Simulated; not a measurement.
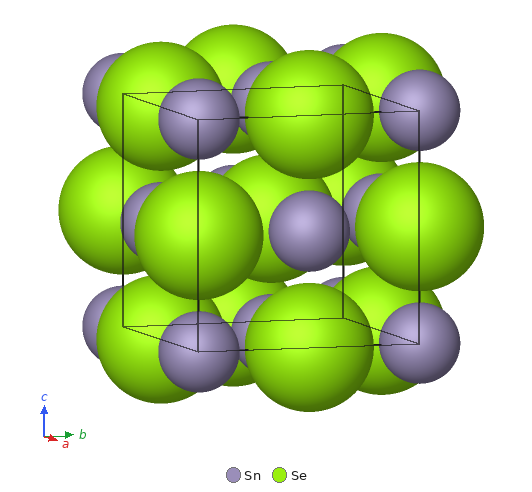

Structure drawing (space-filling), viewed slightly off an axis. The drawn cell (a repeat of the simulation cell) is outlined; an atom on or near a face, edge or corner is repeated at each equivalent position.

SnSe, a = 5.967 Å, b = 5.967 Å, c = 5.993 Å, α = 90.00°, β = 90.00°, γ = 90.00°. Strictly the space group is I4/mmm (No. 139, within 0.01 Å). It is a distorted form of a face-centred cubic structure, space group Fm-3m (No. 225) within 0.25 Å: rock salt (NaCl type). Source of the structure: a structure listed in the Materials Project. Earlier steps of the study may have refined or changed the cell and positions. It was run through an electronic-structure code as a DFT input.

This one geometry was computed with an electronic-structure code (DFT, plane waves, PAW) at five levels of theory: HSE06, PBE, PBE with spin-orbit coupling, PBE0 and r2SCAN.

### Which level gives the highest pressure at this volume, and what does that say about its equilibrium volume?

Highest: PBE (2.0 GPa) and PBE with spin-orbit coupling (2.0 GPa), which points to the largest equilibrium volume. Lowest, with the smallest volume: HSE06 (0.3 GPa) and PBE0 (0.4 GPa). Levels within 0.5 GPa of each other can't be told apart.

### How does the band gap change with the level of theory?

PBE0: a gap of 0.06 eV, direct; r2SCAN: a gap of 0.12 eV, indirect; PBE: a gap of 0.16 eV, indirect, though the smallest direct gap is only 4 meV larger; HSE06: a gap of 0.16 eV, indirect; PBE with spin-orbit coupling: a gap of 0.21 eV, indirect, though the smallest direct gap is only 2 meV larger.

### Collect the results in a table.

| level | cutoff (eV) | k-mesh of the run's cell | gap (eV) | pressure (GPa) |
| --- | --- | --- | --- | --- |
| HSE06 | 420 | 4×4×4 | 0.16 | 0.3 |
| PBE | 420 | 6×6×4 | 0.16 | 2.0 |
| PBE with spin-orbit coupling | 420 | 6×6×4 | 0.21 | 2.0 |
| PBE0 | 420 | 4×4×4 | 0.06 | 0.4 |
| r2SCAN | 500 | 6×6×4 | 0.12 | 0.9 |

Gaps are taken on the k-mesh, the band path or extra points of each run.

Timing: 5 timed runs behind this (inputs of 4 atoms) took 7.2 s to 2.5 min of wall time each (median 35 s), on 2 threads of Arm Neoverse V2. Of these: PBE band structure, 7.2 s; r2SCAN single point, 9.6 s; PBE0 single point, 2.2 min; HSE06 single point, 2.5 min. Launch command: `dft run input.yaml --threads 2 --pin off --max-ram 2211MiB --backend cpu --events-out ev --progress --plain --runs-dir out`. Each time covers all that its run computed. The hosts were shared, so the times are rough. The program was a development build.
